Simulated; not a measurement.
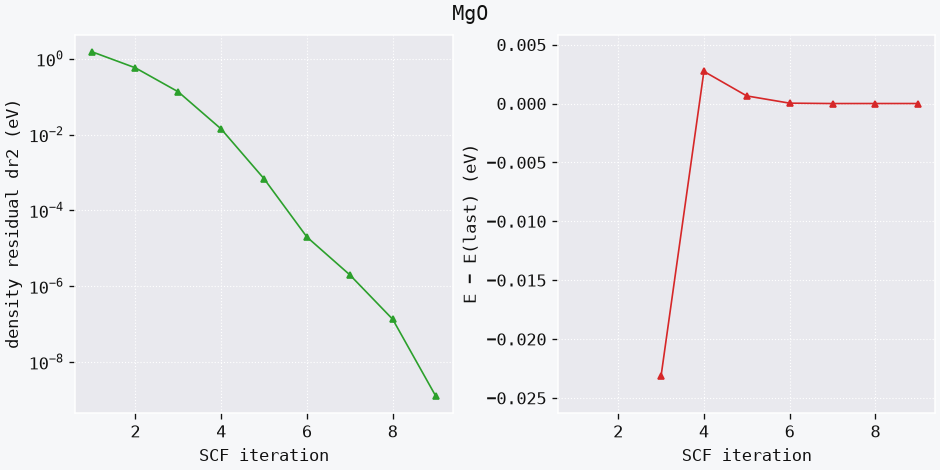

The plot shows the SCF iterations of a calculation: density residual dr2, Harris–Foulkes energy less its last value. The first two energies lie far off the scale and aren't drawn.

MgO (4 atoms in the cell), run with an electronic-structure code.

```
crystal:
  lattice:
    - [3.3127795703, 0.0, 0.0]
    - [-1.6563897851, 2.868951265, 0.0]
    - [0.0, 0.0, 5.1262305099]
  atoms:
    - { symbol: Mg, position: [0.3333333333, 0.6666666667, 0.4917356795] }
    - { symbol: Mg, position: [0.6666666667, 0.3333333333, -0.0082643205] }
    - { symbol: O, position: [0.3333333333, 0.6666666667, 0.8832643205] }
    - { symbol: O, position: [0.6666666667, 0.3333333333, 0.3832643205] }
basis:
  ecutwfc: 420
kpoints:
  mp_grid: { grid: [12, 12, 6] }
hamiltonian:
  xc: pbe
  hubbard: { sites: [{ species: Mg, l: p, u_eff: -5.0 }] }
scf:
  occupations: { method: gaussian, width: 0.02 }
  max_iter: 100
output:
  forces: true
  eigenvalues: true
  stress: true
```

Command:
```bash
dft run input.yaml --threads 1 --pin off --max-ram 2560MiB --backend cpu --events-out ev --progress --plain --runs-dir out
```

> Was self-consistency reached?

The run converged; it took 9 iterations. The residual falls at every step.

> What is the residual at the start and at the end?

It starts near 2 and ends near 10⁻⁹ eV.

> Is anything amiss with this input?

The input holds a fault (an enormous or negative U). The SCF closed all the same, which doesn't make the results meaningful for the real system.

Cost: the run behind this (4 atoms in its input) needed 8.9 s (wall time) on one thread of Arm Neoverse V1, with a peak memory of 0.38 GiB. The host was shared, and the program was a development build.
